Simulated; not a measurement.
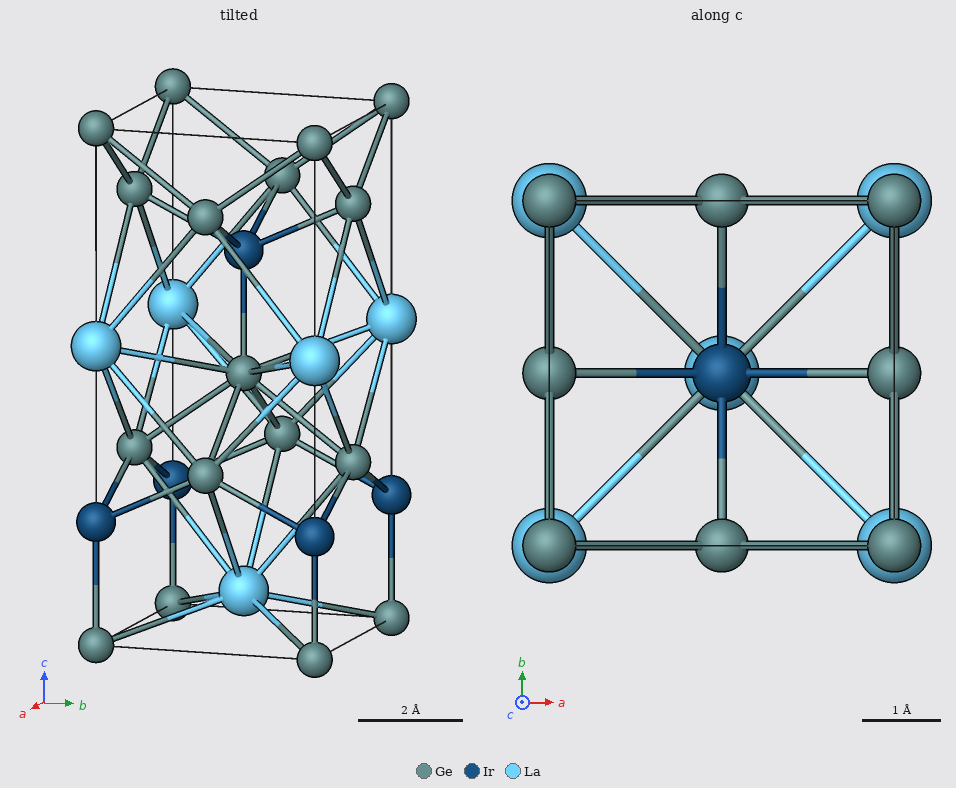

Drawn in the ball-and-stick manner and seen slightly off an axis and along the c axis. The conventional unit cell is drawn as a box.

LaGe3Ir, space group I4mm (No. 107), a = 4.475 Å, b = 4.475 Å, c = 10.169 Å, α = 90.00°, β = 90.00°, γ = 90.00°. Origin of the cell: a structure listed in the Materials Project. Earlier steps of the study, as a rule a relaxation of our own, may have changed the cell and positions, so they can lie some per cent off the listed ones. An electronic-structure calculation with the program was run on it.

This one geometry was computed with an electronic-structure code (DFT, plane waves, PAW) at four levels of theory: PBE with spin-orbit coupling, PBEsol, LDA and r2SCAN.

Question: Which level gives the highest pressure at this volume, and what does that say about its equilibrium volume?

Answer: Highest: PBE with spin-orbit coupling (0.0 GPa), which points to the largest equilibrium volume. Lowest, with the smallest volume: LDA (-6.9 GPa). Levels within 0.5 GPa of each other can't be told apart.

Question: How does the band gap change with the level of theory?

Answer: All levels give a metal.

Question: Collect the results in a table.

Answer:
| level | cutoff (eV) | k-mesh of the run's cell | gap (eV) | pressure (GPa) |
| --- | --- | --- | --- | --- |
| PBE with spin-orbit coupling | 420 | 10×10×10 | metal | 0.0 |
| PBEsol | 420 | 10×10×10 | metal | -4.4 |
| LDA | 420 | 10×10×10 | metal | -6.9 |
| r2SCAN | 500 | 10×10×10 | metal | -2.2 |

Gaps are taken on the k-mesh or band path of each run.

Wall times with 5 atoms in the input: LDA single point, 18 s; PBEsol single point, 18 s; r2SCAN single point, 38 s; PBE single point with spin-orbit coupling, 2.8 min. They ran on 4 threads of Arm Neoverse V1. Launch command: `dft run input.yaml --threads 4 --pin off --max-ram 7168MiB --backend cpu --events-out ev --progress --plain --runs-dir out`. The times give a sense of scale, and aren't a controlled comparison. The hosts were shared with other jobs. The program was a development build.
